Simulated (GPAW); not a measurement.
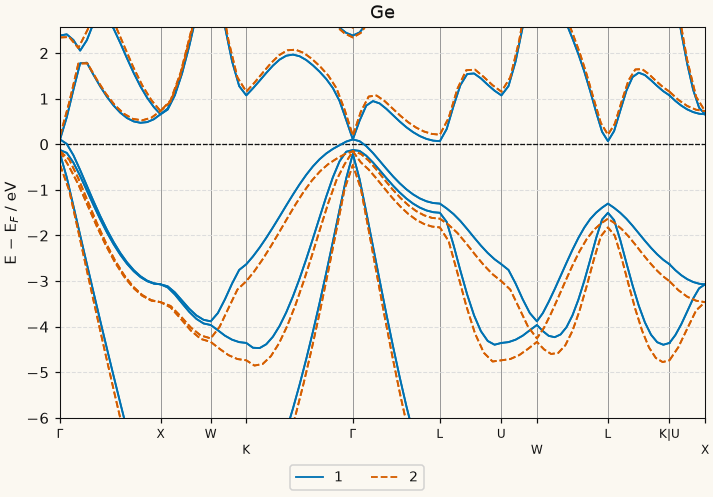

Band structures of diamond-type Ge, space group Fd-3m, 2 atoms in the primitive cell (cubic a = 5.658 Å), by two methods on the same cell. Each is counted from its own Fermi level.

**Which curve is which? The methods: rSCAN+SOC, LDA+SOC.**

1 is LDA+SOC; 2 is rSCAN+SOC. LDA+SOC gives a metal and rSCAN+SOC gives a gap of 0.34 eV along the path.

Settings. LDA+SOC: the program's PAW data sets (release 1.2.1) made for this functional, spin-orbit coupling, no magnetisation, 8×8×8 k mesh, 600 eV cutoff, Fermi-Dirac smearing of 0.05 eV (GPAW 26.7.0). rSCAN+SOC: GPAW PAW data sets (gpaw-data 1.2.1), spin-orbit coupling, no magnetisation, 8×8×8 k mesh, 600 eV cutoff, Fermi-Dirac smearing of 0.05 eV (GPAW).

Spin-orbit coupling was added after a scalar SCF, so levels and gaps hold it while energy, forces, pressure and moments don't. This program's spin-orbit splittings come out too wide for heavy elements. rSCAN+SOC: the PAW data sets were made with another functional. LDA, GGA and most meta-GGA functionals understate gaps.

Wall time of the runs with 2 atoms in the input: LDA band structure, 35 s on one thread of AMD EPYC 7R43 (Zen 3); rSCAN band structure, 78 s on one thread of Arm Neoverse V2. Each time covers all that its run computed. The hosts were shared, so the times are rough.
